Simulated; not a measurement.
## Electronic structure of C (slab) in real space

```
CELL_PARAMETERS angstrom
2.45585 0.00000 0.00000
-1.22792 2.12683 0.00000
0.00000 0.00000 37.35960
ATOMIC_POSITIONS crystal
C 0.66667 0.33333 0.20075
C 0.33333 0.66667 0.20075
C 0.66667 0.33333 0.29522
C 0.00000 0.00000 0.29521
C 0.33333 0.66667 0.38940
C 0.66667 0.33333 0.38940
C 0.66667 0.33333 0.61060
C 0.33333 0.66667 0.61060
C 0.33333 0.66667 0.70478
C 0.00000 0.00000 0.70479
C 0.66667 0.33333 0.79925
C 0.33333 0.66667 0.79925
```

These are results of DFT r2SCAN, scalar-relativistic, plane waves, PAW, not measurements.

The density is the valence pseudo-density of a PAW calculation; it isn't the true density close to the nuclei.

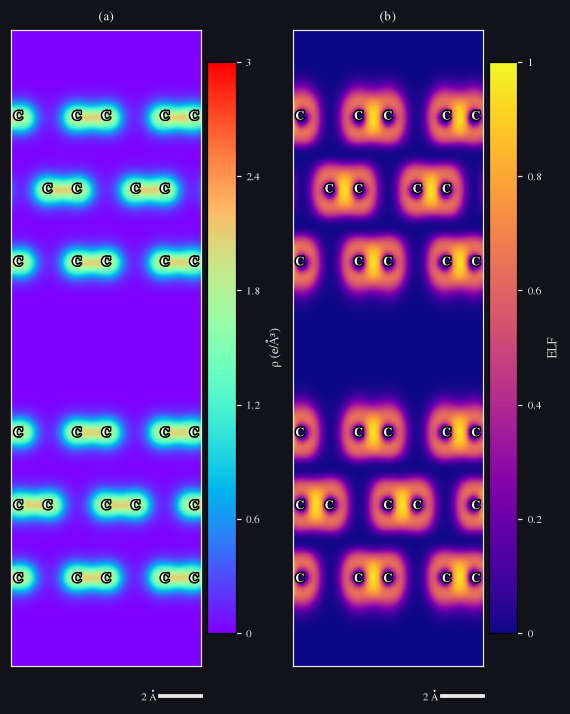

Figure 1. (a) valence pseudo-density; (b) electron localisation function on the (110) plane of the calculation cell, a cut from vacuum to vacuum.

What do the fields say about this system?

The section cuts through C sites. C–C (1.42 Å): ρ is about 2.1 e/Å³ halfway; the ELF peaks at about 0.95 between the atoms, as expected for a covalent bond. The density dies away to nearly zero in the vacuum.

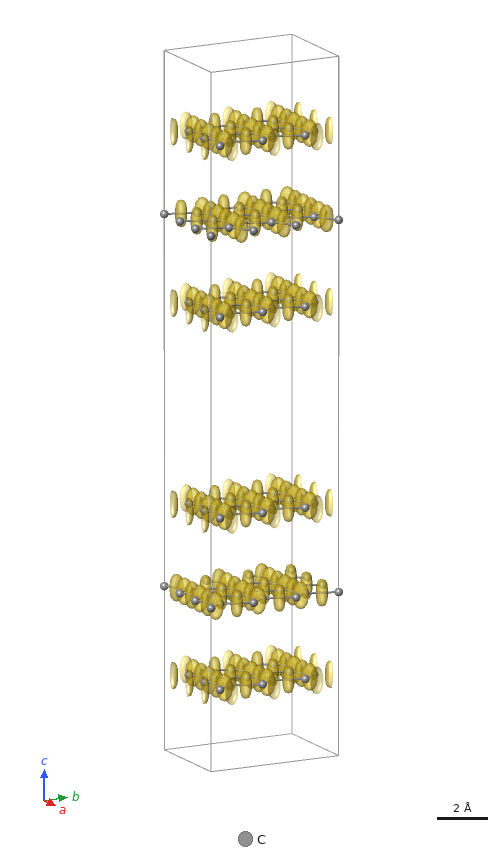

Figure 2. Isosurface of the ELF at 0.85 (yellow), seen slightly off an axis. Only the valence region is drawn (cores and ρ < 0.01 e/Å³ removed). Sticks mark near contacts.

Identify the bonds, lone pairs and shells in this picture.

At this value the surface marks out 18 regions between bonded C–C atoms (shared pairs), counted in one cell of 12 atoms. Counts are for one cell; the picture repeats the cell along the surface.

Cost: the r2SCAN single point behind this (12 atoms in its input) took 24 s (wall time) on one thread of Intel Xeon 6975P-C (Granite Rapids), with a peak memory of 0.79 GiB. Command: `dft run input.yaml --threads 1 --pin off --max-ram 2560MiB --backend cpu --events-out ev --progress --plain --runs-dir out`. The host was shared, and the program was a development build.
